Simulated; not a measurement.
**Field-gradient calculation of NaScSi2O6**

NaScSi2O6 (C2/c, 20 atoms in the cell), computed with DFT, PBE, plane waves, PAW, no spin polarisation.

The structure derives from a Materials Project entry. Figures and captions count atoms from 1; the log counts them from 0 in places.

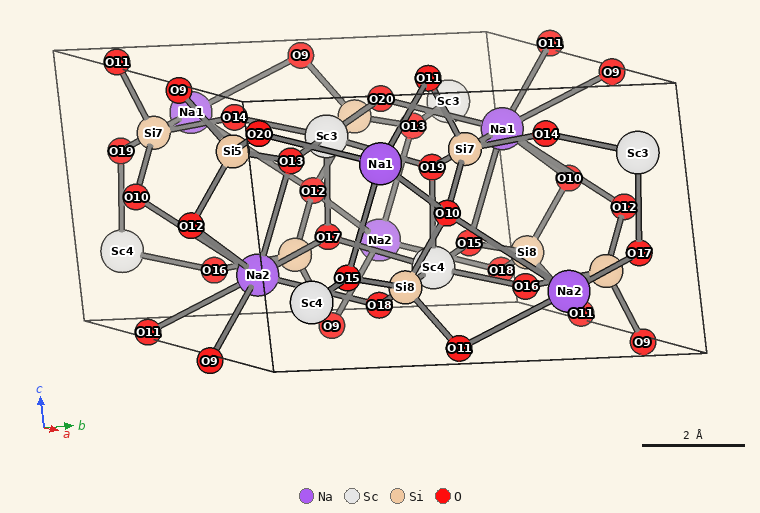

*The structure (ball-and-stick view of the cell 2 times as large as that of the calculation, set on its symmetry axes, seen slightly off an axis; atoms are numbered from 1 in the order of the input).*

Input file:
```yaml
crystal:
  lattice:
    - [4.999297, -4.577228, 0.0]
    - [4.999297, 4.577228, 0.0]
    - [-1.639951, 0.0, 5.167347]
  atoms:
    - { symbol: Na, position: [0.699744, 0.300256, 0.75] }
    - { symbol: Na, position: [0.300256, 0.699744, 0.25] }
    - { symbol: Sc, position: [0.10557, 0.89443, 0.75] }
    - { symbol: Sc, position: [0.89443, 0.10557, 0.25] }
    - { symbol: Si, position: [0.622908, 0.79626, 0.755248] }
    - { symbol: Si, position: [0.79626, 0.622908, 0.255248] }
    - { symbol: Si, position: [0.20374, 0.377092, 0.744752] }
    - { symbol: Si, position: [0.377092, 0.20374, 0.244752] }
    - { symbol: O, position: [0.646759, 0.654804, 0.975777] }
    - { symbol: O, position: [0.345196, 0.353241, 0.524223] }
    - { symbol: O, position: [0.353241, 0.345196, 0.024223] }
    - { symbol: O, position: [0.654804, 0.646759, 0.475777] }
    - { symbol: O, position: [0.392726, 0.886425, 0.696035] }
    - { symbol: O, position: [0.113575, 0.607274, 0.803965] }
    - { symbol: O, position: [0.607274, 0.113575, 0.303965] }
    - { symbol: O, position: [0.886425, 0.392726, 0.196035] }
    - { symbol: O, position: [0.960589, 0.802996, 0.354489] }
    - { symbol: O, position: [0.197004, 0.039411, 0.145511] }
    - { symbol: O, position: [0.039411, 0.197004, 0.645511] }
    - { symbol: O, position: [0.802996, 0.960589, 0.854489] }
kpoints:
  mp_grid: { grid: [2, 2, 2] }
scf:
  occupations: { method: fermi_dirac, width: 0.02 }
  convergence: { dr2_threshold: 1.0e-06 }
hamiltonian:
  xc: pbe
  pseudopotentials: { kind: paw }
output:
  forces: true
  stress: true
  populations: true
  efg:
    quadrupole_moments_barn: { Na: 0.104, Sc: -0.22, O: -0.02558 }
    contact_densities: true
```

Machine: 1 thread of Arm Neoverse V1, 24 GiB of memory available, shared host.

Command:
```bash
dft run input.yaml --threads 1 --pin off --max-ram 2560MiB --backend cpu --events-out ev --progress --plain --runs-dir out
```

Output:
```
Warning: scf.convergence.dr2_threshold = 1e-6 eV is looser than this run's default, which is 1e-7 eV or tighter. The error in the forces grows as the threshold's square root, so leave the key out unless less accurate forces are enough
Warning: output.stress: scf.convergence.dr2_threshold = 1e-6 eV is looser than the 2e-9 eV advised for a printed stress (1e-10 eV for each atom of the cell: 20). What an SCF threshold leaves in a stress goes as its square root, and in the free energy as the threshold itself, and one threshold admits the most on a small cell: of the crystals measured, under no hybrid functional and no lock of the moments, on runs that ended without the residual-converged pass, on stresses that held no estimate of that error, the worst erred by over 100 MPa in a component at 1e-7 eV an atom and by under 5 at 1e-10. Set scf.convergence.dr2_threshold to 2e-9 eV or tighter. The threshold is an SCF's pass mark: one that does not reach it within its budget of iterations ends unconverged, or closes short of it on a stop that the run arms, and scf.convergence.dr2_threshold's page says what that costs each kind of run
Engine: dft, aarch64-unknown-linux-gnu
Pseudopotentials: kind: paw
Pseudopotential: Na, paw, valence charge 9, recommended cutoff 420 eV (normal), Na.paw
Pseudopotential: Sc, paw, valence charge 11, recommended cutoff 420 eV (normal), Sc.paw
Pseudopotential: Si, paw, valence charge 4, recommended cutoff 420 eV (normal), Si.paw
Pseudopotential: O, paw, valence charge 6, recommended cutoff 420 eV (normal), O.paw
Functional definition: PBE
  parameter kappa = 0.804
  parameter beta = 0.06672455060314922
  exchange = pbe_x(kappa = kappa, mu = beta*pi^2/3)
  correlation = pbe_c(beta = beta)
Crystal: 20 atoms, lattice volume = 236.488 Å³
Basis set: ecut = 420 eV, 4601 PW (Γ), exchange–correlation on 96×96×80 points (8 copies of the dense FFT grid, shifted against one another)
Bands: 84, of which v1, the nominal top of the filled ones, is band 64 counted from 1 (63 counted from 0)
Symmetry: 4 space group operations
Space group: C2/c (ITA 15), of the structure as read, at distance tolerance 6.2e-5 Å
k-points: 6 of 8
Non-local potential: Na, projectors of the file, l = 0: 3, l = 1: 2, l = 2: 1
Non-local potential: Sc, projectors of the file, l = 0: 3, l = 1: 2, l = 2: 3, l = 3: 1
Non-local potential: Si, projectors of the file, l = 0: 2, l = 1: 2, l = 2: 2
Non-local potential: O, projectors of the file, l = 0: 2, l = 1: 2, l = 2: 1
PAW form: soft (Blöchl's): semilocal exchange-correlation on the pseudo side does not see the compensation charge
PAW one-centre angular grid: Na, 110 points (default); XC on 64 Gauss nodes
PAW one-centre angular grid: Sc, 590 points (default); XC on 64 Gauss nodes
PAW one-centre angular grid: Si, 110 points (default); XC on 64 Gauss nodes
PAW one-centre angular grid: O, 110 points (default); XC on 64 Gauss nodes
Initial density: superposition of atomic densities (neutral atoms: chi_scale 0, normalization atom), corrected by the library's trained network
Initial wavefunctions: pseudopotential atomic-orbital guess
Functional: x = pbe(κ = 0.804, μ = 0.2195149727645171), c = pbe(β = 0.06672455060314922)
SCF iter   1: F=—  HF=-16625.098080 eV  |F-HF|=—  |Δ(HF+E_count)|=         —  Δρ=1.48e-3  dr2=2.67e-3  ethr=1.77e-3  ⟨swp⟩=6.0  Hψ=2120  notcnv=0  defer=15
preconditioner: auto → Resta (q_TF=auto, 2.463 Å⁻¹)  ε∞=3.3  [insulator: Δε(μ)=4.967 eV  Ē_g=17.336 eV  σ=0.020 eV  W_gap=1.00  n_scr=58 (ndim 8)  ℏωp=26.5 eV  f_vac=0.035  D(μ)=0.00/eV (n_scr^D=0)  ε∞_Penn≈3.3]
SCF iter   2: F=—  HF=-16625.100443 eV  |F-HF|=—  |Δ(HF+E_count)|=   2.36e-3  Δρ=7.81e-4  dr2=1.01e-3  ethr=2.09e-6  ⟨swp⟩=2.5  Hψ=1013  notcnv=0  defer=73
SCF iter   3: F=—  HF=-16625.101247 eV  |F-HF|=—  |Δ(HF+E_count)|=   8.05e-4  Δρ=3.20e-4  dr2=1.82e-4  ethr=7.91e-7  ⟨swp⟩=2.0  Hψ=636  notcnv=0  defer=73
SCF iter   4: F=—  HF=-16625.101267 eV  |F-HF|=—  |Δ(HF+E_count)|=   1.99e-5  Δρ=1.24e-4  dr2=4.24e-5  ethr=1.42e-7  ⟨swp⟩=2.0  Hψ=709  notcnv=0  defer=73
SCF iter   5: F=—  HF=-16625.101265 eV  |F-HF|=—  |Δ(HF+E_count)|=   1.85e-6  Δρ=5.91e-5  dr2=7.76e-6  ethr=3.32e-8  ⟨swp⟩=2.0  Hψ=708  notcnv=0  defer=73
SCF iter   6: F=-16625.101266 eV  HF=-16625.101266 eV  |F-HF|=4.57e-8  |Δ(HF+E_count)|=   1.19e-6  Δρ=1.56e-5  dr2=5.54e-7  ethr=7.81e-10  ⟨swp⟩=10.2  Hψ=2432  notcnv=0
SCF 1 converged in 6 iterations: F = -16625.101266 eV  dr2 = 5.54e-7
  greatest PAW one-centre occupation: 0.999 electrons in one spin orbital (limit 2), on the Na atom at site 1 (counted from 0), in its partial waves of l = 0
SCF converged after 6 iterations
Free energy (F): -16625.101266 eV
Harris-Foulkes:  -16625.101266 eV  (|F-HF|=4.57e-8)
Internal energy: -16625.101266 eV  (E = F + TS)
E sigma→0 (E₀):  -16625.101266 eV
Fermi energy:    7.457352 eV
--- Per-component energies (eV) ---
  E_band       = -913.600649
  E_kinetic    = 3077.264051
  E_local      = -8982.628404  (includes V_loc(G=0)·N_el)
  E_nonlocal   = 1056.394560
  E_hartree    = 3190.957965
  E_xc         = -1406.610498
  E_vxc        = -1693.790944  (∫ρ·V_xc dr)
  E_paw        = -6388.889017  (= ΣΔE_a)
  E_vpaw       = -752.753283  (= ΣTr[D̂ρ^β])
  E_aug_tail   = 0.029987  (compensation charges beyond the density's cutoff)
  E_ewald      = -7171.619910
  E_smearing   = -0.000000  (= −TS)
  E_closure    = 0.000000  (closes the sum)
  Σ components = -16625.101266   (vs F -16625.101266, Δ=0.00e0)
--- Forces (eV/Å), atoms counted from 1 ---
  atom   1  Na    -0.00000000     0.00231929    -0.00000000
  atom   2  Na     0.00000000    -0.00231929     0.00000000
  atom   3  Sc     0.00000000    -0.03950620    -0.00000000
  atom   4  Sc     0.00000000     0.03950620     0.00000000
  atom   5  Si     0.01551618     0.02560370     0.00907958
  atom   6  Si     0.01551618    -0.02560370     0.00907958
  atom   7  Si    -0.01551618     0.02560370    -0.00907958
  atom   8  Si    -0.01551618    -0.02560370    -0.00907958
  atom   9  O      0.00248552     0.00493052     0.00301864
  atom  10  O     -0.00248552     0.00493052    -0.00301864
  atom  11  O     -0.00248552    -0.00493052    -0.00301864
  atom  12  O      0.00248552    -0.00493052     0.00301864
  atom  13  O     -0.02006688    -0.01597400     0.01011593
  atom  14  O      0.02006688    -0.01597400    -0.01011593
  atom  15  O      0.02006688     0.01597400    -0.01011593
  atom  16  O     -0.02006688     0.01597400     0.01011593
  atom  17  O     -0.00401989     0.00831213     0.03041275
  atom  18  O      0.00401989     0.00831213    -0.03041275
  atom  19  O      0.00401989    -0.00831213    -0.03041275
  atom  20  O     -0.00401989    -0.00831213     0.03041275
  max |Σ_I F_I| component: 3.47e-18 eV/Å
--- Stress (GPa, compression-positive) ---
       -0.413881       0.000000      -0.104199
        0.000000      -0.451113       0.000000
       -0.104197       0.000000      -0.311297
  P = ⅓ Tr σ = -0.3921 GPa (-3.921 kbar)
--- PAW observables at the nuclei: V_zz in 10²¹ V/m², potentials from the cell's mean, atoms counted from 1 ---
  atom   1  Na V_zz =    +1.240088   η = 0.4074   by run symmetry: allowed   C_q = +3.1185 MHz
            electrostatic potential = -979.513015 V   contact ρ = 5904.155299 e/Å³
  atom   2  Na V_zz =    +1.240088   η = 0.4074   by run symmetry: allowed   C_q = +3.1185 MHz
            electrostatic potential = -979.513015 V   contact ρ = 5904.155299 e/Å³
  atom   3  Sc V_zz =    +1.181567   η = 0.3977   by run symmetry: allowed   C_q = -6.2854 MHz
            electrostatic potential = -2366.686832 V   contact ρ = 48558.810765 e/Å³
  atom   4  Sc V_zz =    +1.181567   η = 0.3977   by run symmetry: allowed   C_q = -6.2854 MHz
            electrostatic potential = -2366.686832 V   contact ρ = 48558.810765 e/Å³
  atom   5  Si V_zz =    -3.184616   η = 0.1423   by run symmetry: allowed
            electrostatic potential = -1356.949575 V   contact ρ = 12802.286539 e/Å³
  atom   6  Si V_zz =    -3.184616   η = 0.1423   by run symmetry: allowed
            electrostatic potential = -1356.949575 V   contact ρ = 12802.286539 e/Å³
  atom   7  Si V_zz =    -3.184616   η = 0.1423   by run symmetry: allowed
            electrostatic potential = -1356.949575 V   contact ρ = 12802.286539 e/Å³
  atom   8  Si V_zz =    -3.184616   η = 0.1423   by run symmetry: allowed
            electrostatic potential = -1356.949575 V   contact ρ = 12802.286539 e/Å³
  atom   9  O  V_zz =    +9.266819   η = 0.1428   by run symmetry: allowed   C_q = -5.7317 MHz
            electrostatic potential = -620.969118 V   contact ρ = 2154.086425 e/Å³
  atom  10  O  V_zz =    +9.266819   η = 0.1428   by run symmetry: allowed   C_q = -5.7317 MHz
            electrostatic potential = -620.969118 V   contact ρ = 2154.086425 e/Å³
  atom  11  O  V_zz =    +9.266819   η = 0.1428   by run symmetry: allowed   C_q = -5.7317 MHz
            electrostatic potential = -620.969118 V   contact ρ = 2154.086425 e/Å³
  atom  12  O  V_zz =    +9.266819   η = 0.1428   by run symmetry: allowed   C_q = -5.7317 MHz
            electrostatic potential = -620.969118 V   contact ρ = 2154.086425 e/Å³
  atom  13  O  V_zz =    +5.586763   η = 0.1243   by run symmetry: allowed   C_q = -3.4555 MHz
            electrostatic potential = -621.984849 V   contact ρ = 2155.643117 e/Å³
  atom  14  O  V_zz =    +5.586763   η = 0.1243   by run symmetry: allowed   C_q = -3.4555 MHz
            electrostatic potential = -621.984849 V   contact ρ = 2155.643117 e/Å³
  atom  15  O  V_zz =    +5.586763   η = 0.1243   by run symmetry: allowed   C_q = -3.4555 MHz
            electrostatic potential = -621.984849 V   contact ρ = 2155.643117 e/Å³
  atom  16  O  V_zz =    +5.586763   η = 0.1243   by run symmetry: allowed   C_q = -3.4555 MHz
            electrostatic potential = -621.984849 V   contact ρ = 2155.643117 e/Å³
  atom  17  O  V_zz =    +5.383302   η = 0.2990   by run symmetry: allowed   C_q = -3.3297 MHz
            electrostatic potential = -621.467666 V   contact ρ = 2155.404197 e/Å³
  atom  18  O  V_zz =    +5.383302   η = 0.2990   by run symmetry: allowed   C_q = -3.3297 MHz
            electrostatic potential = -621.467666 V   contact ρ = 2155.404197 e/Å³
  atom  19  O  V_zz =    +5.383302   η = 0.2990   by run symmetry: allowed   C_q = -3.3297 MHz
            electrostatic potential = -621.467666 V   contact ρ = 2155.404197 e/Å³
  atom  20  O  V_zz =    +5.383302   η = 0.2990   by run symmetry: allowed   C_q = -3.3297 MHz
            electrostatic potential = -621.467666 V   contact ρ = 2155.404197 e/Å³
--- Band table (eV; the first three rows and the last of 6) ---
  k-point 0: bands = ["-43.8651", "-43.8651", "-42.2607", "-42.2412", "-21.0839", "-20.9761", "-20.9657", "-20.9086", "-20.8954", "-20.8949", "-15.8266", "-15.8256", "-15.7986", "-15.7973", "-15.7954", "-15.7878", "-14.0252", "-13.7870", "-12.6082", "-12.5874", "-12.1970", "-12.1298", "-12.0732", "-11.7015", "-11.3626", "-11.2512", "-11.2509", "-11.2007", "-3.0549", "-3.0337", "-0.6257", "-0.2540", "-0.0595", "0.2317", "0.4852", "0.5110", "0.9075", "1.1615", "1.4665", "1.4691", "1.6567", "1.8993", "2.2311", "2.4177", "2.6667", "2.7748", "2.8731", "3.0336", "3.0895", "3.4371", "3.4865", "3.5424", "3.6602", "3.6638", "3.9480", "3.9890", "4.0241", "4.0303", "4.1047", "4.3386", "4.5782", "4.6425", "4.7150", "4.9856", "10.0981", "10.2716", "10.3155", "10.3531", "10.4778", "10.5021", "10.6232", "11.8524", "11.8824", "11.9372", "12.3821", "13.1303", "13.6167", "14.3228", "14.3345", "14.5395", "14.6023", "15.0642", "15.1057", "15.3282"]
  k-point 1: bands = ["-43.8651", "-43.8651", "-42.2510", "-42.2510", "-21.0474", "-21.0474", "-20.9468", "-20.9468", "-20.8695", "-20.8695", "-15.8279", "-15.8279", "-15.7978", "-15.7978", "-15.7909", "-15.7909", "-13.4533", "-13.4533", "-13.3499", "-13.3499", "-11.9513", "-11.9513", "-11.8475", "-11.8475", "-11.2951", "-11.2951", "-11.2416", "-11.2416", "-1.8341", "-1.8341", "-1.7413", "-1.7413", "0.2866", "0.2866", "0.4960", "0.4960", "1.0017", "1.0017", "1.4117", "1.4117", "2.0210", "2.0210", "2.2676", "2.2676", "2.5691", "2.5691", "2.7772", "2.7772", "3.1101", "3.1101", "3.4600", "3.4600", "3.7430", "3.7430", "3.9162", "3.9162", "4.0244", "4.0244", "4.3568", "4.3568", "4.3895", "4.3895", "4.8087", "4.8087", "9.9552", "9.9552", "10.4518", "10.4518", "10.6513", "10.6513", "11.5752", "11.5752", "12.0710", "12.0710", "12.9865", "12.9865", "14.1233", "14.1233", "14.6496", "14.6496", "14.8596", "14.8596", "15.4514", "15.4514"]
  k-point 2: bands = ["-43.8651", "-43.8651", "-42.2607", "-42.2412", "-21.0844", "-20.9777", "-20.9661", "-20.9078", "-20.8956", "-20.8950", "-15.8271", "-15.8266", "-15.8008", "-15.8002", "-15.7935", "-15.7888", "-13.9204", "-13.8455", "-12.6081", "-12.5881", "-12.1755", "-12.1595", "-11.9638", "-11.7153", "-11.3888", "-11.3497", "-11.2750", "-11.2267", "-3.0489", "-3.0252", "-0.3536", "-0.1795", "-0.1581", "0.1591", "0.5811", "0.7613", "1.1378", "1.2861", "1.2960", "1.3422", "1.4408", "1.8774", "2.3963", "2.4225", "2.7092", "2.8480", "2.8568", "2.9111", "3.1082", "3.1385", "3.3210", "3.4891", "3.5806", "3.6057", "3.7431", "3.7607", "4.1163", "4.1979", "4.2080", "4.3566", "4.6024", "4.6740", "4.6916", "4.8083", "10.1562", "10.1887", "10.3240", "10.4840", "10.5068", "10.6609", "11.4742", "11.5112", "11.9061", "12.2877", "12.4531", "12.7622", "13.5847", "13.6428", "14.1369", "14.6074", "14.6888", "14.9538", "14.9798", "15.1318"]
  k-point 5: bands = ["-43.8651", "-43.8651", "-42.2510", "-42.2510", "-21.0487", "-21.0487", "-20.9481", "-20.9481", "-20.8688", "-20.8688", "-15.8289", "-15.8289", "-15.7997", "-15.7997", "-15.7911", "-15.7911", "-13.3962", "-13.3962", "-13.3349", "-13.3349", "-11.9051", "-11.9051", "-11.8057", "-11.8057", "-11.4272", "-11.4272", "-11.3166", "-11.3166", "-1.7875", "-1.7875", "-1.6539", "-1.6539", "0.5114", "0.5114", "0.5472", "0.5472", "1.2908", "1.2908", "1.5273", "1.5273", "1.6400", "1.6400", "2.3111", "2.3111", "2.5274", "2.5274", "2.6404", "2.6404", "3.0459", "3.0459", "3.1732", "3.1732", "3.6198", "3.6198", "3.8795", "3.8795", "4.2356", "4.2356", "4.3511", "4.3511", "4.4379", "4.4379", "4.4939", "4.4939", "10.0099", "10.0099", "10.3872", "10.3872", "10.6618", "10.6618", "12.1356", "12.1356", "12.5379", "12.5379", "13.3160", "13.3160", "13.6439", "13.6439", "14.2266", "14.2266", "14.6138", "14.6138", "15.0990", "15.0990"]
--- Löwdin populations: 20 sites ---
  site symbol       q [e]
     0     Na      8.1995
     1     Na      8.1995
     2     Sc      9.7292
     3     Sc      9.7292
     4     Si      2.3326
     5     Si      2.3326
     6     Si      2.3326
     7     Si      2.3326
     8      O      6.8142
     9      O      6.8142
    10      O      6.8142
    11      O      6.8142
    12      O      6.8144
    13      O      6.8144
    14      O      6.8144
    15      O      6.8144
    16      O      6.8086
    17      O      6.8086
    18      O      6.8086
    19      O      6.8086
  spilling = 0.008310 (of n_electrons = 128.000000)
```

Key numbers:

```tsv
quantity	value
outcome	converged
space group (tolerance 0.01 Å)	C2/c (15)
electrons treated	128
free energy	−16625.1013 eV
Fermi energy	7.457 eV
gap on the k-point mesh	4.97 eV
pressure	−0.39 GPa
field gradient V_zz (10²¹ V/m²)	Na 1.24, Na 1.24, Sc 1.18, Sc 1.18, Si −3.18, Si −3.18, Si −3.18, Si −3.18 (the first 8 of 20 sites)
largest force (length of the vector)	0.040 eV/Å
wall time	12 s
peak memory	0.59 GiB
```

Notes:

Settings chosen away from the usual ones: kpoints.mp_grid.grid = [2, 2, 2], scf.convergence.dr2_threshold = 1e-06. These settings are looser than, or depart from, a standard set-up, so the numbers are not reference values for this system. Warnings of the run: the SCF threshold is loose for the printed forces; the SCF threshold is looser than advised for the printed stress.
